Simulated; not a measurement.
Single-point calculation, with input and output: Ir

System: Ir (I4/mmm, 1 atom in the cell).
Method: DFT r2SCAN, scalar-relativistic, plane waves, PAW, no spin polarisation.

The structure derives from an entry of the Crystallography Open Database. It belongs to a series of runs on one base structure; here: ratio of the length along z to the lengths across it x 0.78, volume and fractional coordinates fixed. Figures and captions count atoms from 1; the log counts them from 0 in places.

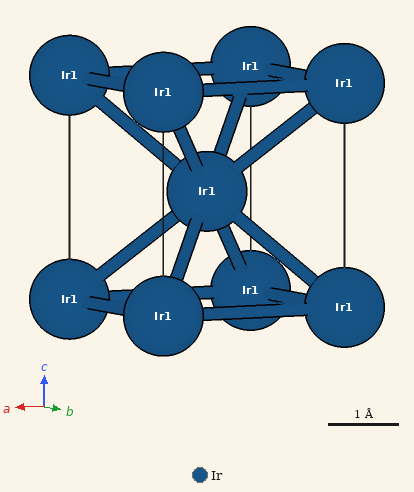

The structure (ball-and-stick view of the cell 2 times as large as that of the calculation, set on its symmetry axes, seen at an oblique angle; atoms are numbered from 1 in the order of the input). An atom can appear more than once, as a periodic image. Near neighbours in the periodic cell (some may lie outside the picture): Ir has 12 Ir at 2.64 to 2.95 Å.

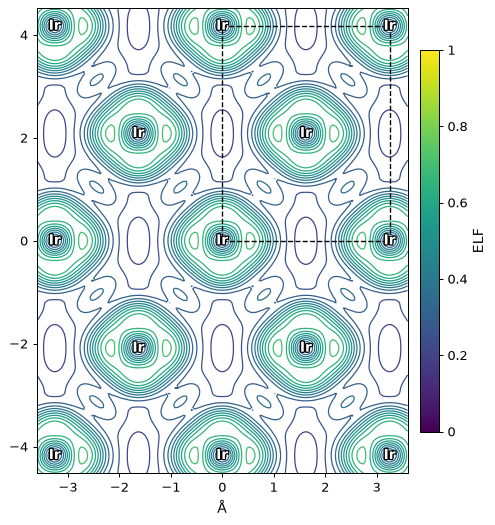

Electron localisation function on the (110) plane of the conventional cell. The section cuts through Ir sites. Ir–Ir (2.64 Å): the ELF is about 0.35 at the midpoint (nearly free electrons, as in a simple metal). The strong features right at Ir lie inside the PAW spheres (semicore, d or f shells) and say nothing about bonding. In a PAW calculation such maps are meaningful between the atoms, not at the nuclei.

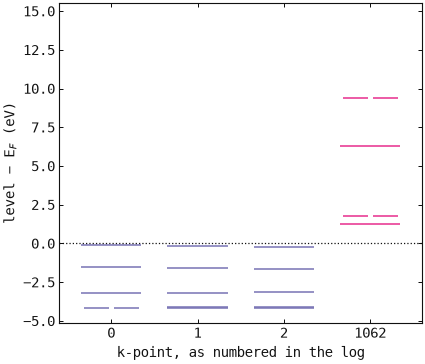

Kohn–Sham levels near the Fermi level (dotted) at the few k-points that the log prints; levels within 0.02 eV of each other stand side by side. The system is metallic on the full mesh.

The input that produced these results follows, with the program's output.

The input:
```yaml
crystal:
  lattice:
    - [0.0, 2.0854598384, 1.626658674]
    - [2.0854598384, 0.0, 1.626658674]
    - [2.0854598384, 2.0854598384, 0.0]
  atoms:
    - { symbol: Ir, position: [0.0, 0.0, 0.0] }
basis:
  ecutwfc: 500
kpoints:
  mp_grid: { grid: [24, 24, 24] }
hamiltonian:
  xc: r2scan
scf:
  occupations: { method: gaussian, width: 0.15 }
output:
  forces: true
  stress: true
  eigenvalues: true
  write_density: true
  write_potential: true
  elf: true
  volumetric_format: npy
```

Run as:
```bash
dft run input.yaml --threads 1 --pin off --max-ram 2560MiB --backend cpu --events-out ev --progress --plain --runs-dir out
```

Output:
```
Engine: dft, x86_64-unknown-linux-gnu
Pseudopotentials: kind: paw
Pseudopotential: Ir, paw, valence charge 17, recommended cutoff 500 eV (meta_gga), Ir.paw
Functional definition: r2SCAN
  parameter k0 = 0.174
  parameter k1 = 0.065
  parameter a1 = 4.9479
  exchange = r2scan_x(k0 = k0, k1 = k1, a1 = a1)
  correlation = r2scan_c
Crystal: 1 atoms, lattice volume = 14.149 Å³
Basis set: ecut = 500 eV, 337 PW (Γ), exchange–correlation on 80×80×96 points (64 copies of the dense FFT grid, shifted against one another)
Bands: 13, of which v1, the nominal top of the filled ones, is band 9 counted from 1 (8 counted from 0)
Symmetry: 16 space group operations
Space group: I4/mmm (ITA 139), of the structure as read, at distance tolerance 2.4e-5 Å
k-points: 1063 of 13824
Non-local potential: Ir, projectors of the file, l = 0: 3, l = 1: 2, l = 2: 2, l = 3: 1
PAW form: soft (Blöchl's): semilocal exchange-correlation on the pseudo side does not see the compensation charge
PAW frozen core: Ir, regenerated for the run's functional (the file was generated under x = pbe(κ = 0.804, μ = 0.2195149727645171), c = pbe(β = 0.06672455060314922))
PAW one-centre angular grid: Ir, 590 points (default); XC on 160 Gauss nodes
Initial density: superposition of atomic densities (neutral atoms: chi_scale 0, normalization atom), corrected by the library's trained network
Initial wavefunctions: pseudopotential atomic-orbital guess
Functional: x = r2scan, c = r2scan; τ floored in thin density (d = 2e-4 eV/Å³)
SCF iter   1: F=—  HF=-11948.172397 eV  |F-HF|=—  |Δ(HF+E_count)|=         —  Δρ=1.96e-2  dr2=2.07e-2  dr2_τ=4.23e-2  ethr=1.77e-3  ⟨swp⟩=5.0  Hψ=78761  notcnv=0
preconditioner: auto → none  [metal: Δε(μ)=0.008 eV  Ē_g=14.771 eV  σ=0.150 eV  W_gap=0.03  n_scr=0 (ndim 8)  ℏωp=29.6 eV  f_vac=0.000  D(μ)=1.47/eV (n_scr^D=18)]
SCF iter   2: F=—  HF=-11948.197908 eV  |F-HF|=—  |Δ(HF+E_count)|=   2.55e-2  Δρ=8.62e-3  dr2=2.32e-3  dr2_τ=6.37e-4  ethr=1.22e-4  ⟨swp⟩=2.7  Hψ=28796  notcnv=0  defer=204
SCF iter   3: F=—  HF=-11948.198732 eV  |F-HF|=—  |Δ(HF+E_count)|=   8.24e-4  Δρ=2.18e-3  dr2=1.36e-4  dr2_τ=4.66e-5  ethr=1.36e-5  ⟨swp⟩=2.0  Hψ=16991  notcnv=0  defer=204
SCF iter   4: F=—  HF=-11948.198831 eV  |F-HF|=—  |Δ(HF+E_count)|=   9.85e-5  Δρ=3.35e-4  dr2=6.38e-6  dr2_τ=2.06e-6  ethr=8.00e-7  ⟨swp⟩=2.2  Hψ=18235  notcnv=0  defer=204
SCF iter   5: F=—  HF=-11948.198833 eV  |F-HF|=—  |Δ(HF+E_count)|=   2.53e-6  Δρ=9.21e-5  dr2=3.02e-7  dr2_τ=4.69e-8  ethr=3.75e-8  ⟨swp⟩=2.5  Hψ=21398  notcnv=0  defer=204
SCF iter   6: F=-11948.198834 eV  HF=-11948.198834 eV  |F-HF|=1.71e-10  |Δ(HF+E_count)|=   4.24e-7  Δρ=8.02e-6  dr2=5.04e-9  dr2_τ=2.16e-9  ethr=5.88e-10  ⟨swp⟩=9.6  Hψ=91540  notcnv=0
SCF 1 converged in 6 iterations: F = -11948.198834 eV  dr2 = 5.04e-9
  greatest PAW one-centre occupation: 1.001 electrons in one spin orbital (limit 2), on the Ir atom at site 0 (counted from 0), in its partial waves of l = 1
SCF converged after 6 iterations
Free energy (F): -11948.198834 eV
Harris-Foulkes:  -11948.198834 eV  (|F-HF|=1.71e-10)
Internal energy: -11948.182140 eV  (E = F + TS)
E sigma→0 (E₀):  -11948.190487 eV
Entropy (-TS):   -0.016694 eV (-16.694 meV/atom)
Fermi energy:    25.374652 eV
--- Per-component energies (eV) ---
  E_band       = -98.676219
  E_kinetic    = 625.104978
  E_local      = -1069.353978  (includes V_loc(G=0)·N_el)
  E_nonlocal   = 74.683013
  E_hartree    = 412.078605
  E_xc         = -255.601162
  E_vxc        = -333.784757  (∫ρ·V_xc dr)
  E_paw        = -9250.111009  (= ΣΔE_a)
  E_vpaw       = -240.224801  (= ΣTr[D̂ρ^β])
  E_aug_tail   = -0.000016  (compensation charges beyond the density's cutoff)
  E_vtau       = 20.740110  (kinetic-family band-sum trace: ∫τ·v_τ [+ j·A + Jᵃ·Aᵃ] dr)
  E_ewald      = -2484.665677
  E_core_change = -0.316894  (= ΣΔE_core)
  E_smearing   = -0.016694  (= −TS)
  E_closure    = 0.000000  (closes the sum)
  Σ components = -11948.198834   (vs F -11948.198834, Δ=0.00e0)
--- Forces (eV/Å), atoms counted from 1 ---
  atom   1  Ir    -0.00000000     0.00000000     0.00000000
  max |Σ_I F_I| component: 9.86e-32 eV/Å
--- Stress (GPa, compression-positive) ---
       -5.649713       0.000000      -0.000000
        0.000000      -5.649713      -0.000000
       -0.000000      -0.000000      44.760398
  P = ⅓ Tr σ = 11.1537 GPa (111.537 kbar)
--- Band table (eV; the first three rows and the last of 1063) ---
  k-point 0: bands = ["-69.2146", "-25.1201", "-25.1201", "-24.9368", "14.0918", "21.2181", "21.2181", "22.1460", "23.8254", "25.2453", "41.0656", "43.1539", "43.1539"]
  k-point 1: bands = ["-69.2132", "-25.1287", "-25.1246", "-24.9437", "14.1759", "21.2189", "21.2428", "22.1562", "23.7953", "25.2172", "41.1901", "43.1991", "43.2830"]
  k-point 2: bands = ["-69.2092", "-25.1573", "-25.1378", "-24.9606", "14.4233", "21.2164", "21.2799", "22.2262", "23.7168", "25.1442", "41.5298", "43.2863", "43.6651"]
  k-point 1062: bands = ["-69.0725", "-25.6750", "-25.6750", "-25.6685", "17.6556", "17.6959", "26.6534", "27.1737", "27.1737", "31.6643", "34.7938", "34.7938", "40.9465"]
```

Summary:

- outcome: converged
- space group (tolerance 0.01 Å): I4/mmm (139)
- electrons treated: 17
- free energy: −11948.1988 eV
- Fermi energy: 25.375 eV
- gap on the k-point mesh: none (metallic)
- pressure: 11.15 GPa
- largest force (length of the vector): under 0.001 eV/Å
- hardware: 1 thread of Intel Xeon (Granite Rapids), 32 GiB of memory available, shared host
- wall time: 14 s
- peak memory: 0.54 GiB

Spin–orbit coupling is left out, which matters for Ir.
